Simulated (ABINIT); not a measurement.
**Geometry relaxation of SnO (part 4 of 4)**

Continued. System: SnO (P4/nmm, 4 atoms in the cell). Method: Kohn-Sham DFT of a periodic cell, PBEsol, JTH PAW PBE v2.0, no spin polarisation (ABINIT 10.8.3); cutoff 625.86 eV, 5×5×4 k-mesh, fermi-dirac of 0.05 eV. The structure derives from a Materials Project entry.

Geometry of the input (Å; fractional positions):
```
3.8137  0.0000  0.0000
0.0000  3.8137  0.0000
0.0000  0.0000  4.8869
Sn 0.5000  0.0000  0.7646
Sn 0.0000  0.5000  0.2354
O  0.0000  0.0000  0.0000
O  0.5000  0.5000  0.0000
```

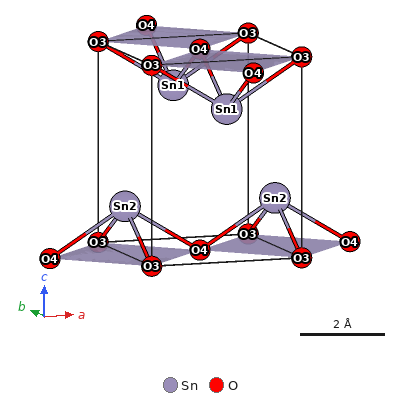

*The geometry at step 4 of the log (polyhedral view of the cell of the calculation, seen slightly off an axis; polyhedra are completed across the faces of the cell; atoms are numbered from 1 in the order of the input).*

Output, continued:
```
--- !BeginCycle
iteration_state: {dtset: 1, itime: 8, icycle: 1, }
solver: {iscf: 17, nstep: 100, nline: 4, wfoptalg: 10, }
tolerances: {tolvrs: 1.00E-09, }
...

     iter   Etot(hartree)      deltaE(h)  residm     nres2
 ETOT  1  -171.65663767847    -1.717E+02 3.378E-04 1.146E-02
 ETOT  2  -171.65660834573     2.933E-05 5.352E-07 4.965E-03
 ETOT  3  -171.65660234769     5.998E-06 7.220E-07 2.707E-04
 ETOT  4  -171.65660220800     1.397E-07 6.143E-07 6.206E-05
 ETOT  5  -171.65660217326     3.473E-08 7.004E-07 1.755E-05
 ETOT  6  -171.65660215348     1.978E-08 6.063E-07 1.147E-06
 ETOT  7  -171.65660215502    -1.536E-09 7.952E-07 4.356E-07
 ETOT  8  -171.65660215439     6.252E-10 7.664E-07 3.295E-08
 ETOT  9  -171.65660215440    -4.007E-12 9.996E-07 2.758E-09
 ETOT 10  -171.65660215439     3.013E-12 9.926E-07 2.605E-10

 At SCF step   10       nres2   =  2.60E-10 < tolvrs=  1.00E-09 =>converged.

 Cartesian components of stress tensor (hartree/bohr^3)
  sigma(1 1)=  4.97888600E-07  sigma(3 2)=  0.00000000E+00
  sigma(2 2)=  4.97888600E-07  sigma(3 1)=  0.00000000E+00
  sigma(3 3)= -1.63571467E-08  sigma(2 1)=  0.00000000E+00

--- !ResultsGS
iteration_state: {dtset: 1, itime: 8, icycle: 1, }
comment   : Summary of ground state results
lattice_vectors:
- [  7.1860131,   0.0000000,   0.0000000, ]
- [  0.0000000,   7.1860131,   0.0000000, ]
- [  0.0000000,   0.0000000,   9.0104984, ]
lattice_lengths: [   7.18601,    7.18601,    9.01050, ]
lattice_angles: [ 90.000,  90.000,  90.000, ] # degrees, (23, 13, 12)
lattice_volume:   4.6529118E+02
convergence: {deltae:  3.013E-12, res2:  2.605E-10, residm:  9.926E-07, diffor: null, }
etotal    :  -1.71656602E+02
entropy   :   0.00000000E+00
fermie    :   2.30150839E-01
cartesian_stress_tensor: # hartree/bohr^3
- [  4.97888600E-07,   0.00000000E+00,   0.00000000E+00, ]
- [  0.00000000E+00,   4.97888600E-07,   0.00000000E+00, ]
- [  0.00000000E+00,   0.00000000E+00,  -1.63571467E-08, ]
pressure_GPa:  -9.6052E-03
xred      :
- [  5.0000E-01,   9.0347E-31,   7.5824E-01, Sn]
- [  3.0868E-30,   5.0000E-01,   2.4176E-01, Sn]
- [ -1.6059E-30,  -1.4043E-30,   8.4904E-19,  O]
- [  5.0000E-01,   5.0000E-01,   8.4904E-19,  O]
cartesian_forces: # hartree/bohr
- [ -0.00000000E+00,  -0.00000000E+00,  -2.33494411E-05, ]
- [ -0.00000000E+00,  -0.00000000E+00,   2.33494411E-05, ]
- [ -0.00000000E+00,  -0.00000000E+00,   8.47032947E-22, ]
- [ -0.00000000E+00,  -0.00000000E+00,   8.47032947E-22, ]
force_length_stats: {min:   8.47032947E-22, max:   2.33494411E-05, mean:   1.16747206E-05, }
...

 Integrated electronic density in atomic spheres:
 ------------------------------------------------
 Atom  Sphere_radius  Integrated_density
    1        2.51086         11.88651504
    2        2.51086         11.88651504
    3        1.41465          4.53196227
    4        1.41465          4.53196227

---OUTPUT-----------------------------------------------------------------------

 Cartesian coordinates (xcart) [bohr]
  3.59300652848433E+00  6.49233979982479E-30  6.83208745742974E+00
  2.21819755564639E-29  3.59300652848433E+00  2.17841098879564E+00
 -1.15398825204103E-29 -1.00912228731977E-29  7.65029695301767E-18
  3.59300652848433E+00  3.59300652848433E+00  7.65029695441750E-18
 Reduced coordinates (xred)
  5.00000000000000E-01  9.03468967890175E-31  7.58236350430957E-01
  3.08682650318216E-30  5.00000000000000E-01  2.41763649569043E-01
 -1.60588109552896E-30 -1.40428674331613E-30  8.49042591669552E-19
  5.00000000000000E-01  5.00000000000000E-01  8.49042591824909E-19
 Cartesian forces (fcart) [Ha/bohr]; max,rms= 2.33494E-05 9.53237E-06 (free atoms)
 -0.00000000000000E+00 -0.00000000000000E+00 -2.33494411285670E-05
 -0.00000000000000E+00 -0.00000000000000E+00  2.33494411285670E-05
 -0.00000000000000E+00 -0.00000000000000E+00  8.47032947254300E-22
 -0.00000000000000E+00 -0.00000000000000E+00  8.47032947254300E-22
 Gradient of E wrt nuclear positions in reduced coordinates (gred)
  0.00000000000000E+00  0.00000000000000E+00  2.10390103009184E-04
 -0.00000000000000E+00 -0.00000000000000E+00 -2.10390103009184E-04
 -0.00000000000000E+00 -0.00000000000000E+00 -7.63218905513657E-21
 -0.00000000000000E+00 -0.00000000000000E+00 -7.63218905513657E-21
 Scale of Primitive Cell (acell) [bohr]
  7.18601305696866E+00  7.18601305696865E+00  9.01049844622537E+00
 Real space primitive translations (rprimd) [bohr]
  7.18601305696866E+00  0.00000000000000E+00  0.00000000000000E+00
  0.00000000000000E+00  7.18601305696865E+00  0.00000000000000E+00
  0.00000000000000E+00  0.00000000000000E+00  9.01049844622537E+00
 Unitary Cell Volume (ucvol) [Bohr^3]=  4.65291179887661E+02
 Angles (23,13,12)= [degrees]
  9.00000000000000E+01  9.00000000000000E+01  9.00000000000000E+01
 Lengths [Bohr]
  7.18601305696866E+00  7.18601305696865E+00  9.01049844622537E+00
 Stress tensor in cartesian coordinates (strten) [Ha/bohr^3]
  4.97888599775703E-07  0.00000000000000E+00  0.00000000000000E+00
  0.00000000000000E+00  4.97888599782642E-07  0.00000000000000E+00
  0.00000000000000E+00  0.00000000000000E+00 -1.63571467343138E-08
 Total energy (etotal) [Ha]= -1.71656602154395E+02

 Difference of energy with previous step (new-old):
           Absolute (Ha)=-5.07000E-07
           Relative     =-2.95357E-09

 At Broyd/MD step   8, gradients are converged :
  max grad (force/stress) = 4.9789E-05 < tolmxf= 1.0000E-04 ha/bohr (free atoms)

================================================================================

 ----iterations are completed or convergence reached----

 Mean square residual over all n,k,spin=   23.115E-10; max=  99.256E-08
 reduced coordinates (array xred) for    4 atoms
       0.500000000000      0.000000000000      0.758236350431
       0.000000000000      0.500000000000      0.241763649569
      -0.000000000000     -0.000000000000      0.000000000000
       0.500000000000      0.500000000000      0.000000000000
 rms dE/dt=  8.5891E-05; max dE/dt=  2.1039E-04; dE/dt below (all hartree)
    1       0.000000000000      0.000000000000      0.000210390103
    2       0.000000000000      0.000000000000     -0.000210390103
    3       0.000000000000      0.000000000000      0.000000000000
    4       0.000000000000      0.000000000000      0.000000000000

 cartesian coordinates (angstrom) at end:
    1      1.90133717220972     0.00000000000000     3.61538498291532
    2      0.00000000000000     1.90133717220972     1.15276545046927
    3     -0.00000000000000    -0.00000000000000     0.00000000000000
    4      1.90133717220972     1.90133717220972     0.00000000000000

 cartesian forces (hartree/bohr) at end:
    1     -0.00000000000000    -0.00000000000000    -0.00002334944113
    2     -0.00000000000000    -0.00000000000000     0.00002334944113
    3     -0.00000000000000    -0.00000000000000     0.00000000000000
    4     -0.00000000000000    -0.00000000000000     0.00000000000000
 frms,max,avg= 9.5323694E-06 2.3349441E-05   0.000E+00  0.000E+00  0.000E+00 h/b

 cartesian forces (eV/Angstrom) at end:
    1     -0.00000000000000    -0.00000000000000    -0.00120067653806
    2     -0.00000000000000    -0.00000000000000     0.00120067653806
    3     -0.00000000000000    -0.00000000000000     0.00000000000000
    4     -0.00000000000000    -0.00000000000000     0.00000000000000
 frms,max,avg= 4.9017414E-04 1.2006765E-03   0.000E+00  0.000E+00  0.000E+00 e/A
 length scales=  7.186013056969  7.186013056969  9.010498446225 bohr
              =  3.802674344419  3.802674344419  4.768150433385 angstroms
 Fermi (or HOMO) energy (hartree) =   0.23015   Average Vxc (hartree)=  -0.38516
 Eigenvalues (hartree) for nkpt=  18  k points:
 kpt#   1, nband= 24, wtk=  0.01000, kpt=  0.0000  0.0000  0.0000 (reduced coord)
  -0.58123   -0.56479   -0.56479   -0.56452   -0.56304   -0.56284   -0.56078   -0.56078
  -0.55977   -0.55977   -0.51829   -0.41740   -0.05777   -0.02626   -0.00832   -0.00832
   0.09648    0.10733    0.10733    0.22473    0.30209    0.38874    0.39325    0.39325
      occupation numbers for kpt#   1
   2.00000    2.00000    2.00000    2.00000    2.00000    2.00000    2.00000    2.00000
   2.00000    2.00000    2.00000    2.00000    2.00000    2.00000    2.00000    2.00000
   2.00000    2.00000    2.00000    1.90059    0.00000    0.00000    0.00000    0.00000
 prteigrs : prtvol=0 or 1, do not print more k-points.

 Fermi (or HOMO) energy (eV) =   6.26272   Average Vxc (eV)= -10.48076
 Eigenvalues (   eV  ) for nkpt=  18  k points:
 kpt#   1, nband= 24, wtk=  0.01000, kpt=  0.0000  0.0000  0.0000 (reduced coord)
 -15.81607  -15.36862  -15.36862  -15.36143  -15.32108  -15.31575  -15.25953  -15.25953
 -15.23222  -15.23222  -14.10342  -11.35803   -1.57190   -0.71455   -0.22640   -0.22640
   2.62543    2.92056    2.92056    6.11519    8.22019   10.57828   10.70089   10.70089
 prteigrs : prtvol=0 or 1, do not print more k-points.

--- !EnergyTerms
iteration_state     : {dtset: 1, itime: 8, icycle: 1, }
comment             : Components of total free energy in Hartree
kinetic             :  3.87141243711933E+01
hartree             :  6.14884365542257E+01
xc                  : -1.94686047386919E+01
Ewald energy        : -1.19473611608510E+02
psp_core            :  5.21191309450744E+00
local_psp           : -1.71572345361235E+02
PAW spherical_terms :  3.34435094290020E+01
internal            : -1.71656578259508E+02
'-kT*entropy'       : -1.92499449939239E-05
total_energy        : -1.71656597509453E+02
total_energy_eV     : -4.67101397650064E+03
...

--- !EnergyTermsDC
iteration_state     : {dtset: 1, itime: 8, icycle: 1, }
comment             : '"Double-counting" decomposition of free energy'
band_energy         : -1.24094619186893E+01
Ewald energy        : -1.19473611608510E+02
psp_core            :  5.21191309450744E+00
xc_dc               : -6.41848196482559E+01
PAW spherical_terms :  1.91993971764983E+01
internal            : -1.71656582904450E+02
'-kT*entropy'       : -1.92499449939239E-05
total_energy_dc     : -1.71656602154395E+02
total_energy_dc_eV  : -4.67101410289593E+03
...

--- !EnergyTermsWithPAWCore
iteration_state     : {dtset: 1, itime: 8, icycle: 1, }
comment             : 'Components of total free energy, including PAW core contributions'
Total energy        : -1.24993009727630E+04
Total energy DC     : -1.24993009774080E+04
Total energy (eV)   : -3.40123306574620E+05
Total energy DC (eV): -3.40123306701016E+05
...

 rms coord change=  2.6086E-03   atom, delta coord (reduced):
     1        0.000000000000      0.000000000000     -0.006389789564
     2        0.000000000000      0.000000000000      0.006389789564
     3       -0.000000000000     -0.000000000000      0.000000000000
     4        0.000000000000      0.000000000000      0.000000000000

 Cartesian components of stress tensor (hartree/bohr^3)
  sigma(1 1)=  4.97888600E-07  sigma(3 2)=  0.00000000E+00
  sigma(2 2)=  4.97888600E-07  sigma(3 1)=  0.00000000E+00
  sigma(3 3)= -1.63571467E-08  sigma(2 1)=  0.00000000E+00

-Cartesian components of stress tensor (GPa)         [Pressure= -9.6052E-03 GPa]
- sigma(1 1)=  1.46483883E-02  sigma(3 2)=  0.00000000E+00
- sigma(2 2)=  1.46483883E-02  sigma(3 1)=  0.00000000E+00
- sigma(3 3)= -4.81243872E-04  sigma(2 1)=  0.00000000E+00

== END DATASET(S) ==============================================================
================================================================================

 -outvars: echo values of variables after computation  --------
            acell      7.1860130570E+00  7.1860130570E+00  9.0104984462E+00 Bohr
           etotal     -1.7165660215E+02
            fcart     -0.0000000000E+00 -0.0000000000E+00 -2.3349441129E-05
                      -0.0000000000E+00 -0.0000000000E+00  2.3349441129E-05
                      -0.0000000000E+00 -0.0000000000E+00  8.4703294725E-22
                      -0.0000000000E+00 -0.0000000000E+00  8.4703294725E-22
           strten      4.9788859978E-07  4.9788859978E-07 -1.6357146734E-08
                       0.0000000000E+00  0.0000000000E+00  0.0000000000E+00
           xangst      1.9013371722E+00  3.4355982652E-30  3.6153849829E+00
                       1.1738195949E-29  1.9013371722E+00  1.1527654505E+00
                      -6.1066428422E-30 -5.3400451710E-30  4.0483628014E-18
                       1.9013371722E+00  1.9013371722E+00  4.0483628022E-18
             xred      5.0000000000E-01  9.0346896789E-31  7.5823635043E-01
                       3.0868265032E-30  5.0000000000E-01  2.4176364957E-01
                      -1.6058810955E-30 -1.4042867433E-30  8.4904259167E-19
                       5.0000000000E-01  5.0000000000E-01  8.4904259182E-19
 Calculation completed.
```

Trajectory as extended XYZ (Å, eV, eV/Å), 8 frames, from step=0 to step=7:
```
4
Lattice="3.8137 0.0000 0.0000 0.0000 3.8137 0.0000 0.0000 0.0000 4.8869" Properties=species:S:1:pos:R:3:forces:R:3 step=0 energy=-4671.00742
Sn    1.9068    0.0000    3.7367    0.0000   0.0000  -0.0709
Sn    0.0000    1.9068    1.1503    0.0000   0.0000   0.0709
O     0.0000    0.0000    0.0000    0.0000   0.0000   0.0000
O     1.9068    1.9068    0.0000    0.0000   0.0000   0.0000
4
Lattice="3.8110 0.0000 0.0000 0.0000 3.8110 0.0000 0.0000 0.0000 4.8843" Properties=species:S:1:pos:R:3:forces:R:3 step=1 energy=-4671.00802
Sn    1.9055    0.0000    3.7339    0.0000   0.0000  -0.0840
Sn    0.0000    1.9055    1.1504    0.0000   0.0000   0.0840
O     0.0000    0.0000    0.0000    0.0000   0.0000   0.0000
O     1.9055    1.9055    0.0000    0.0000   0.0000   0.0000
4
Lattice="3.7847 0.0000 0.0000 0.0000 3.7847 0.0000 0.0000 0.0000 4.8544" Properties=species:S:1:pos:R:3:forces:R:3 step=2 energy=-4671.00963
Sn    1.8924    0.0000    3.6846    0.0000   0.0000   0.1517
Sn    0.0000    1.8924    1.1698    0.0000   0.0000  -0.1517
O     0.0000    0.0000    0.0000    0.0000   0.0000   0.0000
O     1.8924    1.8924    0.0000    0.0000   0.0000   0.0000
4
Lattice="3.7913 0.0000 0.0000 0.0000 3.7913 0.0000 0.0000 0.0000 4.8519" Properties=species:S:1:pos:R:3:forces:R:3 step=3 energy=-4671.01157
Sn    1.8956    0.0000    3.6930    0.0000   0.0000  -0.0240
Sn    0.0000    1.8956    1.1589    0.0000   0.0000   0.0240
O     0.0000    0.0000    0.0000    0.0000   0.0000   0.0000
O     1.8956    1.8956    0.0000    0.0000   0.0000   0.0000
4
Lattice="3.7931 0.0000 0.0000 0.0000 3.7931 0.0000 0.0000 0.0000 4.8482" Properties=species:S:1:pos:R:3:forces:R:3 step=4 energy=-4671.01187
Sn    1.8966    0.0000    3.6901    0.0000   0.0000  -0.0248
Sn    0.0000    1.8966    1.1581    0.0000   0.0000   0.0248
O     0.0000    0.0000    0.0000    0.0000   0.0000   0.0000
O     1.8966    1.8966    0.0000    0.0000   0.0000   0.0000
4
Lattice="3.8023 0.0000 0.0000 0.0000 3.8023 0.0000 0.0000 0.0000 4.7687" Properties=species:S:1:pos:R:3:forces:R:3 step=5 energy=-4671.01400
Sn    1.9012    0.0000    3.6181    0.0000   0.0000  -0.0460
Sn    0.0000    1.9012    1.1506    0.0000   0.0000   0.0460
O     0.0000    0.0000    0.0000    0.0000   0.0000   0.0000
O     1.9012    1.9012    0.0000    0.0000   0.0000   0.0000
4
Lattice="3.8039 0.0000 0.0000 0.0000 3.8039 0.0000 0.0000 0.0000 4.7686" Properties=species:S:1:pos:R:3:forces:R:3 step=6 energy=-4671.01409
Sn    1.9020    0.0000    3.6157    0.0000   0.0000   0.0082
Sn    0.0000    1.9020    1.1529    0.0000   0.0000  -0.0082
O     0.0000    0.0000    0.0000    0.0000   0.0000   0.0000
O     1.9020    1.9020    0.0000    0.0000   0.0000   0.0000
4
Lattice="3.8027 0.0000 0.0000 0.0000 3.8027 0.0000 0.0000 0.0000 4.7682" Properties=species:S:1:pos:R:3:forces:R:3 step=7 energy=-4671.01410
Sn    1.9013    0.0000    3.6154    0.0000   0.0000  -0.0012
Sn    0.0000    1.9013    1.1528    0.0000   0.0000   0.0012
O     0.0000    0.0000    0.0000    0.0000   0.0000   0.0000
O     1.9013    1.9013    0.0000    0.0000   0.0000   0.0000
```

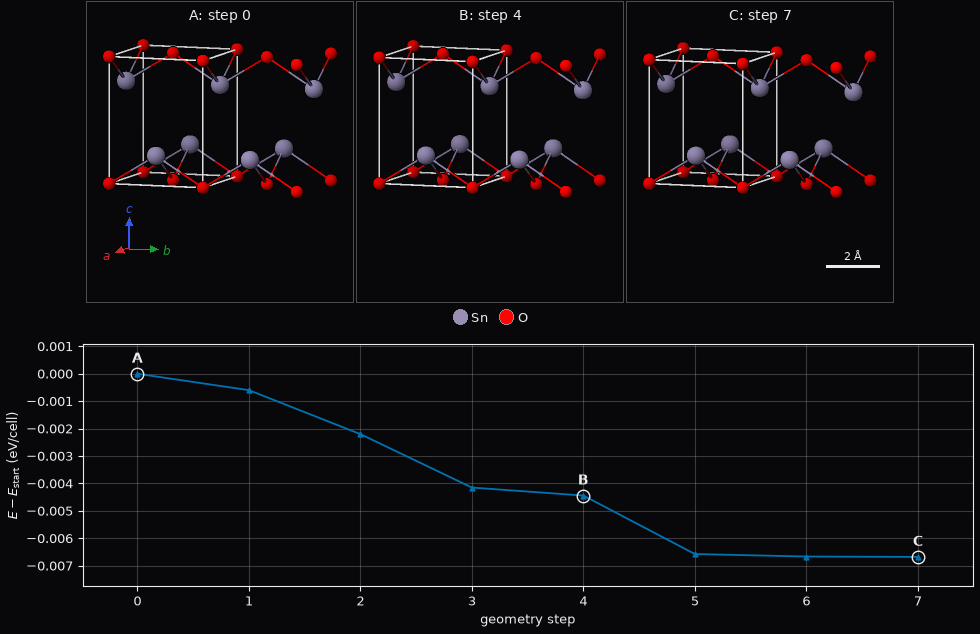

*Frames of the relaxation (ball-and-stick view of the cell of the calculation, repeated 1 × 2 × 1, seen slightly off an axis) above the curves, on which the letters mark them (steps are counted from 0).*

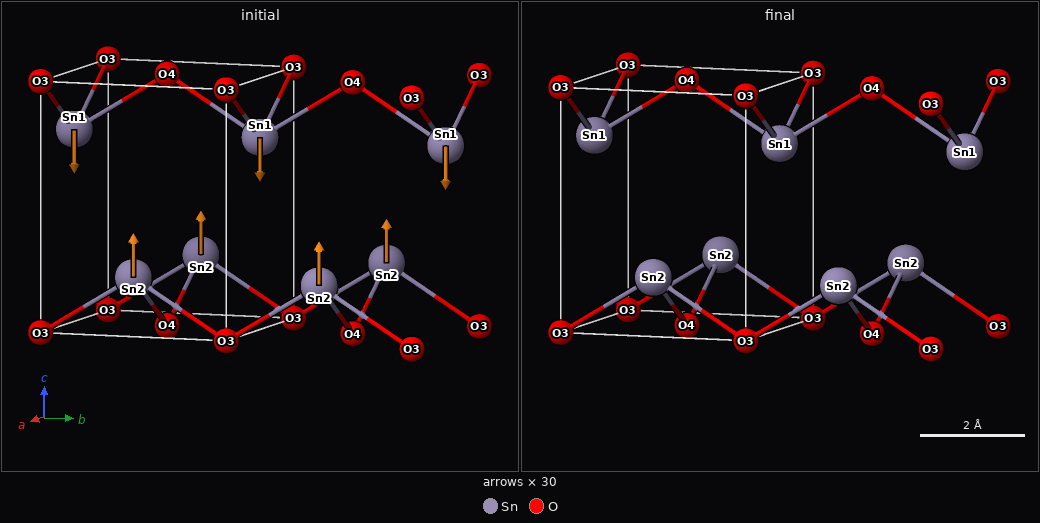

*Before (left) and after (right) the relaxation, at one scale (ball-and-stick view of the cell of the calculation, repeated 1 × 2 × 1, seen slightly off an axis). The orange arrows give the displacements (without the part carried along by the change of the cell), magnified 30 times.*

The largest moves relative to the cell, 0.030 Å, are those of Sn1 and Sn2. O stays in place. The drawn cell changes as follows: a = b 3.814 → 3.803 Å (−0.3 %), c 4.887 → 4.768 Å (−2.4 %); the volume changes by −3.0 %. The space group stays P4/nmm (No. 129). Over 7 geometry steps the energy falls by 6.7 meV per cell of the calculation. The largest force component goes from 0.071 to 0.0012 eV/Å. (Atoms are counted from 1 in the order of the input.)

Run time: the PBEsol cell relaxation behind this (4 atoms in its input) took 6.4 min (wall time) on one thread of Arm Neoverse V2. The command was `abinit run.abi > log 2>&1`. The host was shared, so the time is rough.
